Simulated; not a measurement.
## A series of single points on Ti

System: Ti (C2/m, 2 atoms in the cell).
Method: DFT r2SCAN, scalar-relativistic, plane waves, PAW, no spin polarisation.

The 8 runs differ only in the geometry, by a shift of atoms along one path in a fixed cell. The shift s is measured from run 5: Ti2 moves along the Cartesian direction (0.41, 0.41, 0.82), and Ti1 with it in fixed proportion. The structure derives from an entry of the Crystallography Open Database.

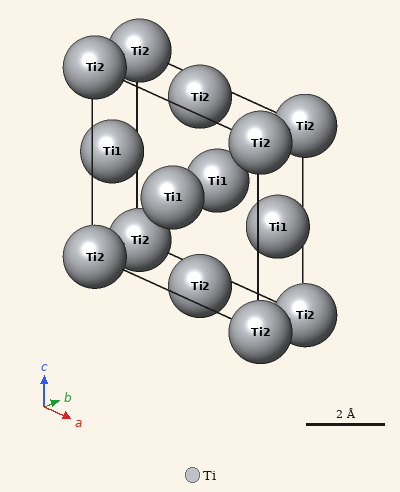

Figure 1. The structure of run 5 (spheres-only view of the cell 2 times as large as that of the calculation, set on its symmetry axes, seen slightly off an axis; atoms are numbered from 1 in the order of the input). An atom can appear more than once, as a periodic image.

## Input of run 5
```yaml
crystal:
  lattice:
    - [0.0, -2.03, -2.03]
    - [-2.03, 0.0, -2.03]
    - [2.03, 2.03, -4.06]
  atoms:
    - { symbol: Ti, position: [0.5150827097, 0.5150827097, 0.5000010656] }
    - { symbol: Ti, position: [-0.0150827097, -0.0150827097, -1.0656e-06] }
basis:
  ecutwfc: 500
kpoints:
  mp_grid: { grid: [18, 18, 20] }
hamiltonian:
  xc: r2scan
scf:
  occupations: { method: gaussian, width: 0.15 }
output:
  forces: true
  stress: true
  eigenvalues: true
```

Command:
```bash
dft run input.yaml --threads 2 --pin off --max-ram 5120MiB --backend cpu --events-out ev --progress --plain --runs-dir out
```

Lattice vectors (Å) and fractional positions of run 5:
```
   0.000000   -2.030000   -2.030000
  -2.030000    0.000000   -2.030000
   2.030000    2.030000   -4.060000
Ti  0.515083  0.515083  0.500001
Ti -0.015083 -0.015083 -0.000001
```

Run 4 differs from it as follows:
```diff
-    - { symbol: Ti, position: [0.5150827097, 0.5150827097, 0.5000010656] }
-    - { symbol: Ti, position: [-0.0150827097, -0.0150827097, -1.0656e-06] }
+    - { symbol: Ti, position: [0.5100551398, 0.5100551398, 0.5000007104] }
+    - { symbol: Ti, position: [-0.0100551398, -0.0100551398, -7.104e-07] }
```

## Results, with one run withheld

```csv
run,shift s of Ti2 (Å),"free energy per atom, from the lowest run given (meV)",pressure (GPa),force along the path (eV/Å)
1,−0.2750,33.36,3.70,0.677
2,−0.1750,8.11,4.19,0.341
3,−0.0500,0.00,4.40,−0.088
4,−0.0250,?,?,?
5,0.0000,4.36,4.29,−0.259
6,0.0500,12.88,4.08,−0.422
7,0.0750,18.66,3.95,−0.502
8,0.1000,25.46,3.83,−0.587
```

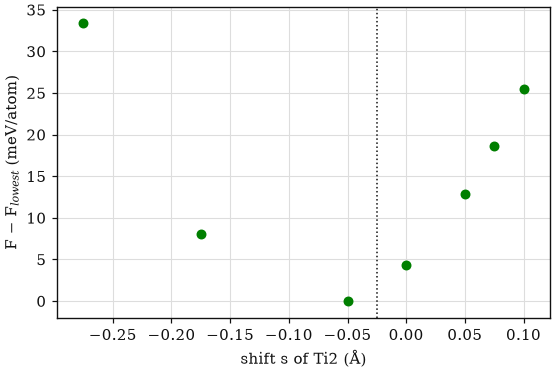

Figure 2. Free energy per atom of the runs given; the dotted line marks run 4.

What should run 4 give?

A cubic polynomial in the coordinate, fitted to the 7 runs given, misses them by at most 0.11 meV per atom. With x = s + 0.0393, it reads F = 0.65812 + 60.256 x + 847.2 x² + 11.126 x³ (meV per atom). At run 4 it gives 1.69 meV per atom, and the run itself gives 1.64. The slope of the fit gives a force −dF/ds of −0.169 eV/Å along the path (summed over the atoms that move), and the printed forces give −0.175 eV/Å. The fit has its minimum at s = −0.0749 Å.

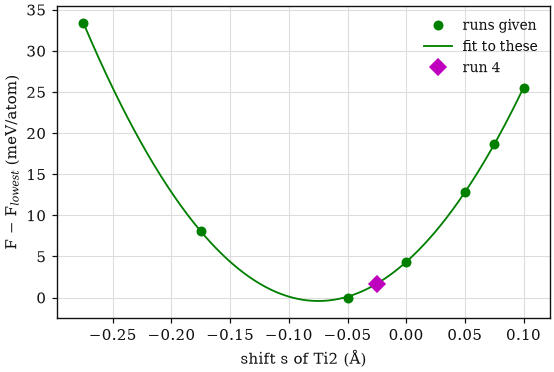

Figure 3. The fit and the withheld run.

## Output, shortened to warnings, some set-up lines, iterations and results (run 4)
```
Basis set: ecut = 500 eV, 845 PW (Γ), exchange–correlation on 96×96×160 points (64 copies of the dense FFT grid, shifted against one another)
Symmetry: 4 space group operations
k-points: 1721 of 6480
Initial density: superposition of atomic densities (neutral atoms: chi_scale 0, normalization atom), corrected by the library's trained network
[...]
SCF iter   1: F=—  HF=-5008.545649 eV  |F-HF|=—  |Δ(HF+E_count)|=         —  Δρ=1.49e-2  dr2=6.72e-2  dr2_τ=1.81e-2  ethr=1.77e-3  ⟨swp⟩=3.3  Hψ=116116  notcnv=0
SCF iter   2: F=—  HF=-5008.592579 eV  |F-HF|=—  |Δ(HF+E_count)|=   4.69e-2  Δρ=4.76e-3  dr2=7.24e-3  dr2_τ=6.74e-4  ethr=2.80e-4  ⟨swp⟩=2.2  Hψ=61175  notcnv=0  defer=21
SCF iter   3: F=—  HF=-5008.592848 eV  |F-HF|=—  |Δ(HF+E_count)|=   2.69e-4  Δρ=1.31e-3  dr2=2.27e-4  dr2_τ=9.22e-5  ethr=3.02e-5  ⟨swp⟩=2.8  Hψ=49031  notcnv=0  defer=21
SCF iter   4: F=—  HF=-5008.593320 eV  |F-HF|=—  |Δ(HF+E_count)|=   4.72e-4  Δρ=3.44e-4  dr2=1.59e-5  dr2_τ=2.78e-6  ethr=9.47e-7  ⟨swp⟩=2.0  Hψ=44986  notcnv=0  defer=21
SCF iter   5: F=—  HF=-5008.593357 eV  |F-HF|=—  |Δ(HF+E_count)|=   3.68e-5  Δρ=3.13e-5  dr2=9.12e-7  dr2_τ=1.85e-8  ethr=6.63e-8  ⟨swp⟩=2.0  Hψ=46873  notcnv=0  defer=21
SCF iter   6: F=—  HF=-5008.593357 eV  |F-HF|=—  |Δ(HF+E_count)|=   1.48e-7  Δρ=2.87e-5  dr2=1.19e-6  dr2_τ=1.11e-8  ethr=4.17e-10  ⟨swp⟩=5.1  Hψ=119219  notcnv=0
SCF iter   7: F=-5008.593357 eV  HF=-5008.593357 eV  |F-HF|=1.86e-9  |Δ(HF+E_count)|=   2.91e-7  Δρ=3.13e-6  dr2=3.28e-9  dr2_τ=1.57e-10  ethr=4.17e-10  ⟨swp⟩=2.5  Hψ=93465  …
SCF 1 converged in 7 iterations: F = -5008.593357 eV  dr2 = 3.28e-9
SCF converged after 7 iterations
Free energy (F): -5008.593357 eV
Harris-Foulkes:  -5008.593357 eV  (|F-HF|=1.86e-9)
Internal energy: -5008.559050 eV  (E = F + TS)
E sigma→0 (E₀):  -5008.576204 eV
Entropy (-TS):   -0.034307 eV (-17.154 meV/atom)
Fermi energy:    13.848807 eV
--- Per-component energies (eV) ---
  E_band       = -325.540723
  E_kinetic    = 547.066952
  E_local      = -1578.363526  (includes V_loc(G=0)·N_el)
  E_nonlocal   = 14.900110
  E_hartree    = 649.817880
  E_xc         = -186.211982
  E_vxc        = -266.302959  (∫ρ·V_xc dr)
  E_paw        = -2113.828973  (= ΣΔE_a)
  E_vpaw       = -360.846417  (= ΣTr[D̂ρ^β])
  E_aug_tail   = 0.000157  (compensation charges beyond the density's cutoff)
  E_vtau       = 18.366703  (kinetic-family band-sum trace: ∫τ·v_τ [+ j·A + Jᵃ·Aᵃ] dr)
  E_ewald      = -2341.432754
  E_core_change = -0.506914  (= ΣΔE_core)
  E_smearing   = -0.034307  (= −TS)
  E_closure    = 0.000000  (closes the sum)
  Σ components = -5008.593357   (vs F -5008.593357, Δ=0.00e0)
--- Forces (eV/Å), atoms counted from 1 ---
  atom   1  Ti     0.03644986     0.03644986     0.07045480
  atom   2  Ti    -0.03644986    -0.03644986    -0.07045480
  max |Σ_I F_I| component: 6.94e-18 eV/Å
--- Stress (GPa, compression-positive) ---
        4.376751       0.007824       0.073522
        0.007824       4.376751       0.073522
        0.073522       0.073522       4.320243
  P = ⅓ Tr σ = 4.3579 GPa (43.579 kbar)
```

Cost: 8 timed runs behind this (r2SCAN single point; inputs of 2 atoms) needed 22 to 26 s of wall time each (median 24 s), on 2 threads of Intel Xeon 6975P-C (Granite Rapids). The hosts were shared with other jobs. The program was a development build.
